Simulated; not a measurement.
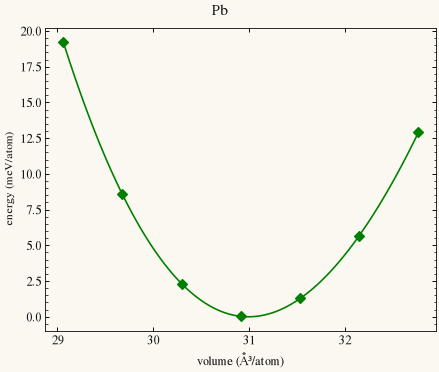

Method: plane-wave DFT, no spin polarisation; energies at scaled volumes of the given cell, shape and fractions fixed, counted from the fit's minimum, third-order Birch-Murnaghan fit. Level: r2SCAN.

k mesh 9×9×3; occupations Fermi–Dirac; smearing width 0.05 eV; potentials built-in PAW; wave cutoff 500 eV; density cutoff 2000 eV.

Cell as given: a = 3.524 Å, b = 3.524 Å, c = 11.495 Å, α = 90.00°, β = 90.00°, γ = 120.00°; 4 atoms.

Figure. Energy against volume for Pb, space group P6_3/mmc (No. 194).

A third-order Birch–Murnaghan fit gives V0 = 30.99 Å³/atom, B0 = 45.2 GPa and B′ = 4.7. The energy is 19.25 meV/atom at volume 29.06 Å³/atom and 12.91 meV/atom at 32.77 Å³/atom; the lowest computed point is at volume 30.91 Å³/atom (0.03 meV/atom).

Note: spin-orbit coupling left out, heavy elements; the atomic fractions, and in a volume scan the shape, are frozen while scaling, which makes layered, chain and framework solids too stiff.

Run time: the r2SCAN equation of state behind this (4 atoms in its input) took 1.8 min of wall time on 2 threads of Intel Xeon at 2.5 GHz (Skylake/Cascade Lake). The host was shared, and the program was a development build.
